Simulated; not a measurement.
# SbMo₇Te₁₆ (charge −1): single-point calculation (part 2 of 2)

Continued. System: SbMo₇Te₁₆ (defect cell, 24 atoms in the cell, total charge −1). Method: DFT, PBE, plane waves, PAW, no spin polarisation; cutoff 420 eV, 2×2×2 k-mesh, Fermi–Dirac smearing of 2 eV. The structure derives from a Materials Project entry. Some settings of this run were made unusual or wrong on purpose.

Geometry of the input (Å; fractional positions):
```
-3.5567  -6.1603  0.0000
7.1133  0.0000  0.0000
0.0000  0.0000  15.3316
Te 0.1644  0.8324  0.6329
Te 0.1651  0.3328  0.6320
Te 0.6646  0.8331  0.6323
Te 0.6645  0.3320  0.6323
Te 0.3546  0.1801  0.1277
Te 0.3545  0.6747  0.1275
Te 0.8426  0.1715  0.1449
Te 0.7976  0.6490  0.0979
Te 0.3546  0.1803  0.3722
Te 0.3547  0.6749  0.3721
Te 0.8426  0.1714  0.3549
Te 0.7974  0.6488  0.4019
Te 0.1645  0.8325  0.8683
Te 0.1650  0.3328  0.8692
Te 0.6645  0.8331  0.8690
Te 0.6645  0.3318  0.8690
Sb 0.0847  0.7925  0.2500
Mo 0.2104  0.3554  0.2499
Mo 0.6803  0.7937  0.2499
Mo 0.6804  0.3870  0.2499
Mo 0.3319  0.1668  0.7506
Mo 0.3319  0.6656  0.7506
Mo 0.8318  0.1661  0.7506
Mo 0.8295  0.6650  0.7506
```

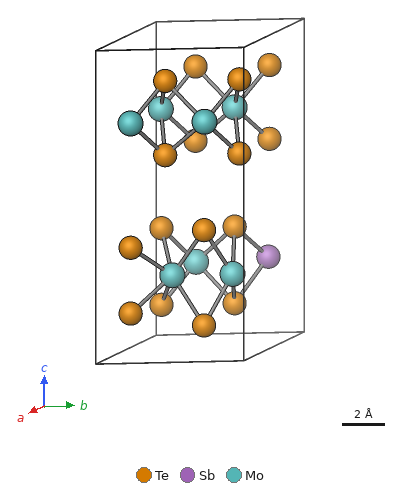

Figure 1. The structure as given in the input (ball-and-stick view of the cell of the calculation, seen slightly off an axis). An atom can appear more than once, as a periodic image.

## Log, continued
```
  k-point 0: bands = ["-49.4021", "-49.3997", "-49.3938", "-49.3937", "-49.3936", "-49.3771", "-49.3679", "-26.2913", "-26.2904", "-26.2896", ... 338 levels left out ..., "28.1049", "28.1609", "28.1946", "28.3089", "28.3768", "28.4198", "28.4492", "28.4826", "28.5274", "28.5776", "28.6505", "28.6687", "28.6860", "28.6956", "28.8099", "28.8988", "28.9367", "29.0144", "29.0224", "29.1041", "29.1563", "29.1997", "29.2601", "29.2747", "29.3111", "29.3763", "29.4421", "29.4867", "29.5830",
      "29.7692", "29.8223", "29.9685", "29.9745", "30.0244", "30.0656", "30.2490", "30.3432", "30.6165", "30.8325", "30.8494", "30.8897", "30.9195", "30.9946", "31.0454", "31.2116", "31.3457", "31.4046", "31.6574", "31.7253", "31.8197", "31.8249", "31.8976", "31.9048", "32.0681", "32.0993", "32.1733", "32.1825", "32.1949", "32.2080", "32.2210", "32.2593", "32.2797", "32.3321", "32.4339", "32.4938", "32.5017", "32.6070", "32.6736", "32.6741",
      "32.7652", "32.8204", "32.8308", "32.8450", "32.8519", "33.0033", "33.0733", "33.0904", "33.1431", "33.1629", "33.2059", "33.2216", "33.2267", "33.2843", "33.3370", "33.4552", "33.4673", "33.4970", "33.5628", "33.6351", "33.6545", "33.6593", "33.6897", "33.8030", "33.8543", "33.8869", "33.9349", "33.9993", "34.0408", "34.1150", "34.1491", "34.1832", "34.2170", "34.2718", "34.3056", "34.3464", "34.3527", "34.3758", "34.4882", "34.8411",
      "34.9530", "35.0567", "35.1529", "35.1644", "35.2331", "35.3255", "35.3264", "35.5169", "35.5738", "35.7114", "35.7787", "35.8032", "35.8084", "36.2318", "36.2842", "36.2861", "36.3894", "36.5525", "36.5661", "36.6155", "36.6501", "36.7601", "36.8080", "36.8543", "36.9222", "36.9701", "37.0807", "37.1001", "37.1589", "37.1913", "37.2751", "37.3753", "37.3843", "37.4448", "37.4960", "37.5309", "37.6158", "37.6623", "37.7308", "37.7537",
      "37.8052", "37.8464", "37.9662", "38.0000", "38.0130", "38.1505", "38.1602", "38.1695", "38.2269", "38.2351", "38.3909", "38.4109", "38.4206", "38.4392", "38.5123", "38.5292", "38.5326", "38.5728", "38.6561", "38.8049", "38.8125", "38.8291", "38.8706", "38.9051", "38.9456", "38.9695", "39.0142", "39.0426", "39.1508", "39.2078", "39.2457", "39.2565", "39.2785", "39.4533", "39.5611", "39.5920", "39.5966", "39.6974", "39.7451", "39.7994",
      "39.7997", "39.9894", "40.0607", "40.1228", "40.1332", "40.1585", "40.3111", "40.3300", "40.3732", "40.3864", "40.4362"]
  k-point 1: bands = ["-49.4021", "-49.3997", "-49.3938", "-49.3937", "-49.3936", "-49.3771", "-49.3679", "-26.2913", "-26.2904", "-26.2896", ... 338 levels left out ..., "27.8974", "27.9773", "28.0670", "28.0820", "28.2006", "28.2629", "28.2676", "28.4677", "28.6022", "28.6552", "28.6662", "28.7185", "28.8349", "28.9390", "28.9835", "28.9909", "29.0687", "29.1220", "29.2294", "29.2510", "29.4171", "29.4991", "29.5513", "29.6456", "29.7257", "29.7569", "29.7732", "29.8216", "29.9014",
      "30.0134", "30.0435", "30.1074", "30.1770", "30.2762", "30.2904", "30.4042", "30.4250", "30.4263", "30.5959", "30.7136", "30.8782", "30.9578", "31.1074", "31.2622", "31.2815", "31.2878", "31.3391", "31.4858", "31.5013", "31.5356", "31.6984", "31.7504", "31.7669", "31.7830", "31.8721", "31.9315", "31.9435", "31.9830", "32.0241", "32.0495", "32.1463", "32.2720", "32.2991", "32.3020", "32.3526", "32.3832", "32.4896", "32.5264", "32.7128",
      "32.7480", "32.7486", "32.7939", "32.8147", "32.8859", "32.9505", "33.0737", "33.1240", "33.1274", "33.1730", "33.3216", "33.3822", "33.3838", "33.4205", "33.4403", "33.4461", "33.5504", "33.5694", "33.5897", "33.5913", "33.6173", "33.7073", "33.7117", "33.7694", "33.8147", "33.8659", "33.8991", "33.9026", "33.9210", "34.0152", "34.0660", "34.1060", "34.1225", "34.2064", "34.2944", "34.4365", "34.4590", "34.5865", "34.6600", "34.6723",
      "34.7630", "35.1364", "35.1847", "35.2096", "35.2526", "35.3018", "35.3797", "35.5461", "35.6618", "35.7427", "35.7690", "35.9616", "35.9845", "36.0997", "36.2201", "36.2861", "36.3002", "36.4756", "36.5980", "36.6482", "36.6827", "36.7408", "36.7597", "36.9043", "36.9120", "37.0431", "37.0616", "37.1432", "37.1775", "37.2858", "37.3142", "37.3359", "37.4312", "37.4415", "37.5889", "37.6057", "37.6651", "37.7860", "37.7979", "37.8585",
      "37.8776", "37.8864", "37.9050", "37.9827", "38.0446", "38.1250", "38.1347", "38.1371", "38.2930", "38.2988", "38.3132", "38.4058", "38.4097", "38.4726", "38.5340", "38.6430", "38.6475", "38.7042", "38.7433", "38.7445", "38.7530", "38.7608", "38.8425", "38.8509", "38.8868", "38.9557", "39.0319", "39.0493", "39.0925", "39.2013", "39.2369", "39.3257", "39.3418", "39.3438", "39.4453", "39.6198", "39.6970", "39.7789", "39.8170", "39.8676",
      "39.9135", "39.9703", "39.9962", "40.1714", "40.1964", "40.2481", "40.3077", "40.3603", "40.4510", "40.4829", "40.6015"]
  k-point 2: bands = ["-49.3994", "-49.3980", "-49.3978", "-49.3938", "-49.3936", "-49.3774", "-49.3680", "-26.2870", "-26.2864", "-26.2801", ... 338 levels left out ..., "27.8856", "27.8939", "27.9032", "27.9560", "27.9715", "28.2047", "28.2431", "28.3106", "28.3711", "28.4958", "28.5060", "28.6497", "28.7397", "28.8137", "28.8535", "28.9534", "29.0547", "29.0714", "29.1171", "29.1942", "29.2319", "29.3480", "29.6050", "29.6454", "29.6582", "29.6676", "29.7238", "29.7688", "29.8383",
      "30.0066", "30.0176", "30.0712", "30.1387", "30.2033", "30.3171", "30.3380", "30.4489", "30.4995", "30.6147", "30.6439", "30.6829", "30.8174", "30.8541", "30.9640", "31.0726", "31.1904", "31.2981", "31.3599", "31.4009", "31.4202", "31.6078", "31.7201", "31.9143", "31.9245", "31.9453", "31.9562", "32.0087", "32.0117", "32.0505", "32.0770", "32.1523", "32.1825", "32.1910", "32.2540", "32.3533", "32.4899", "32.5190", "32.5648", "32.6287",
      "32.6835", "32.7443", "32.9372", "32.9629", "33.1065", "33.1203", "33.1889", "33.2271", "33.3014", "33.3205", "33.3743", "33.4634", "33.4722", "33.4828", "33.6769", "33.7072", "33.7428", "33.9006", "33.9166", "34.0431", "34.0538", "34.0855", "34.1220", "34.2978", "34.3055", "34.3334", "34.4887", "34.5276", "34.5297", "34.5492", "34.6263", "34.7113", "34.7336", "34.8398", "34.9971", "35.0607", "35.0787", "35.1886", "35.2185", "35.3482",
      "35.3555", "35.4960", "35.5631", "35.5749", "35.5960", "35.7322", "35.8363", "35.9112", "35.9146", "35.9249", "35.9561", "36.0884", "36.1352", "36.1587", "36.1693", "36.2629", "36.3646", "36.4752", "36.5831", "36.6576", "36.7172", "36.7645", "36.8033", "36.8537", "36.9088", "36.9838", "37.0178", "37.1125", "37.1733", "37.1867", "37.2451", "37.3631", "37.5171", "37.5621", "37.6071", "37.6838", "37.7255", "37.7749", "37.8674", "37.9310",
      "37.9616", "37.9836", "38.0998", "38.1942", "38.2720", "38.3902", "38.4604", "38.5089", "38.6298", "38.6378", "38.6722", "38.6914", "38.7807", "38.8669", "38.8872", "38.9338", "38.9517", "39.0134", "39.0771", "39.1903", "39.2442", "39.2630", "39.3404", "39.3752", "39.4071", "39.4303", "39.5579", "39.6478", "39.7299", "39.7609", "39.8047", "39.8740", "39.8761", "39.9460", "40.0432", "40.0587", "40.1351", "40.1839", "40.2260", "40.2428",
      "40.2591", "40.2994", "40.3611", "40.4178", "40.4463", "40.5329", "40.6156", "40.7119", "40.7573", "40.7841", "40.8962"]
  k-point 7: bands = ["-49.3994", "-49.3980", "-49.3978", "-49.3938", "-49.3936", "-49.3774", "-49.3680", "-26.2870", "-26.2864", "-26.2801", ... 338 levels left out ..., "27.8496", "27.9620", "27.9662", "28.0635", "28.1518", "28.2064", "28.3722", "28.3829", "28.4391", "28.5462", "28.5489", "28.6327", "28.6595", "28.6712", "28.7981", "28.8886", "28.9590", "29.0157", "29.0413", "29.1636", "29.2278", "29.3977", "29.4045", "29.4094", "29.4928", "29.6519", "29.8195", "29.9118", "29.9517",
      "30.0272", "30.0502", "30.1065", "30.1826", "30.2026", "30.2979", "30.3433", "30.3571", "30.4519", "30.4665", "30.5861", "30.6427", "30.7773", "30.8633", "30.9188", "31.1338", "31.1438", "31.2388", "31.2575", "31.3443", "31.4546", "31.4893", "31.5657", "31.6109", "31.6676", "31.7051", "31.8301", "31.8529", "31.9981", "32.0083", "32.0458", "32.0751", "32.1349", "32.2776", "32.3717", "32.3996", "32.4999", "32.5854", "32.6070", "32.6867",
      "32.7967", "32.8274", "32.9284", "33.1027", "33.1715", "33.2492", "33.2563", "33.3770", "33.4408", "33.4566", "33.5003", "33.5682", "33.6282", "33.6970", "33.7832", "33.9035", "33.9376", "34.0110", "34.0413", "34.1033", "34.1866", "34.2034", "34.2770", "34.2952", "34.3536", "34.3930", "34.4189", "34.4337", "34.5347", "34.5589", "34.5920", "34.6808", "34.6972", "34.8142", "34.8770", "34.9400", "34.9560", "35.0667", "35.0921", "35.1856",
      "35.2783", "35.2888", "35.3755", "35.5472", "35.5572", "35.6919", "35.7036", "35.7986", "35.9441", "36.0027", "36.0195", "36.0667", "36.1291", "36.1402", "36.2506", "36.3356", "36.3889", "36.5126", "36.5542", "36.6054", "36.6603", "36.7518", "36.8294", "36.9122", "36.9584", "37.0007", "37.1009", "37.1705", "37.2022", "37.2043", "37.2337", "37.3543", "37.4197", "37.5043", "37.5347", "37.6842", "37.6936", "37.7049", "37.7517", "37.8221",
      "38.0188", "38.0298", "38.0421", "38.2590", "38.2613", "38.3724", "38.4192", "38.4745", "38.5116", "38.5293", "38.5914", "38.7576", "38.7823", "38.8655", "38.9701", "38.9833", "38.9932", "39.0319", "39.1348", "39.2603", "39.3262", "39.3468", "39.3608", "39.3859", "39.3971", "39.4911", "39.5168", "39.6759", "39.7224", "39.8191", "39.8461", "39.9214", "39.9531", "39.9919", "40.0917", "40.1671", "40.1997", "40.2656", "40.2829", "40.3259",
      "40.3279", "40.3382", "40.3993", "40.4905", "40.5239", "40.5499", "40.5630", "40.5814", "40.6511", "40.6982", "40.7355"]
```

## Outcome

- outcome: converged
- electrons treated: 370
- free energy: −152954.8995 eV
- Fermi energy: 11.204 eV
- gap on the k-point mesh: none (metallic)
- largest force (length of the vector): 3.124 eV/Å
- wall time: 81 s (CPU time 5.2 min)
- peak memory: 6 GiB

## Diagnosis

A setting was made wrong on purpose: a smearing of electronvolts (`scf.occupations`). So wide a smearing fills empty bands and washes out gaps and moments. The program still converged; that alone doesn't make its numbers results for the intended system. The cell is charged and computed with a neutralising background, so its energy and pressure depend on the cell and aren't those of a real crystal.

Hardware used: 4 threads of Arm Neoverse V2. The host was shared with other jobs. The program was a development build.
